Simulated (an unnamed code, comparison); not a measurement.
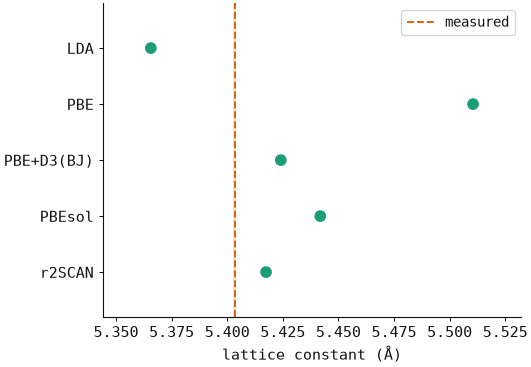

The figure shows the lattice constant c (P3_121, standard setting, hexagonal axes) by several levels of theory beside the measured value for SiO₂ (quartz), space group P3_121 (No. 152).

Method: density functional and related methods for the ideal system with static nuclei, beside a published experiment (unnamed code).

The measurement: Guinier-Hagg X-ray powder diffraction; quartz mixed with Si internal standard.

Settings: LDA: 420 eV, k mesh 6×6×4, own relaxed cell; PBE: 420 eV, k mesh 6×6×4, own relaxed cell; PBE+D3(BJ): 420 eV, k mesh 6×6×4, own relaxed cell; PBEsol: 420 eV, k mesh 6×6×4, own relaxed cell; r2SCAN: 500 eV, k mesh 6×6×4, own relaxed cell.

### What is the measured value?

The measured value is 5.4033 ± 0.0006 Å.

### Which level comes nearest, and how far is each from the measurement?

Nearest: r2SCAN. From nearest to farthest: r2SCAN 5.417 (+0.3 %); PBE+D3(BJ) 5.424 (+0.4 %); LDA 5.366 (−0.7 %); PBEsol 5.442 (+0.7 %); PBE 5.511 (+2.0 %) (values in Å).

### Do the levels err to one side?

The measurement lies within the span of the levels: LDA falls short and PBE overshoots, the usual pattern of over- and underbinding.

Caveats: about the measurement: Camera calibration test; angle scale set by silicon standard lines; about the measurement and the calculation: same cell edge of alpha-quartz; measured on a powder, presumably at room temperature, against static nuclei; runs made as convergence tests (coarser mesh, lower cutoff, thinner slab) are left out here.

Notes kept with the whole set of runs made for this paper; some concern runs or levels that aren't shown here:
- Warning in the output of PBE, cutoff lowered to 240 eV probe on 6×6×4, PBE, cutoff lowered to 240 eV prerelax on 6×6×4, PBE, cutoff lowered to 240 eV relax on 6×6×4, PBE, cutoff lowered to 240 eV tight on 6×6×4: Warning: basis.ecutwfc = 240 eV is below the records' recommended 420 eV, and the density's cutoff is lower with it unless basis.ecutrho_ratio is high enough to keep the records' density cutoff: compare with a run at a higher cutoff
- The levels marked 'coarse k mesh' or 'cutoff lowered' are unconverged on purpose, to show what the saving costs.
- The runs used are flagged as follows: the cutoff lies below the one recommended for the datasets (PBE, cutoff lowered to 240 eV probe on 6×6×4, PBE, cutoff lowered to 240 eV prerelax on 6×6×4, PBE, cutoff lowered to 240 eV relax on 6×6×4, PBE, cutoff lowered to 240 eV tight on 6×6×4).

Time and hardware: 15 of the runs behind this (unnamed code; inputs of 9 atoms) needed 2.4 s to 1.9 min of wall time each (median 23 s), on 1 to 4 threads of Arm Neoverse V1 or Arm Neoverse V2. Of these: PBEsol single point, 2.4 s on 4 threads; r2SCAN single point, 5.6 s on 4 threads; PBEsol cell relaxation (2 runs), 15 to 23 s each on 4 threads; PBE+D3(BJ) cell relaxation, 24 s on 4 threads; r2SCAN cell relaxation, 33 s on 4 threads; PBE cell relaxation (6 runs), 20 s to 1.9 min each on 1 to 4 threads. Launch command of the longest: `dft run input.yaml --threads 1 --pin off --max-ram 2560MiB --backend cpu --events-out ev --progress --plain --runs-dir out`. This isn't a like-for-like benchmark. The hosts were shared, so the times are rough. The unnamed code was a development build.
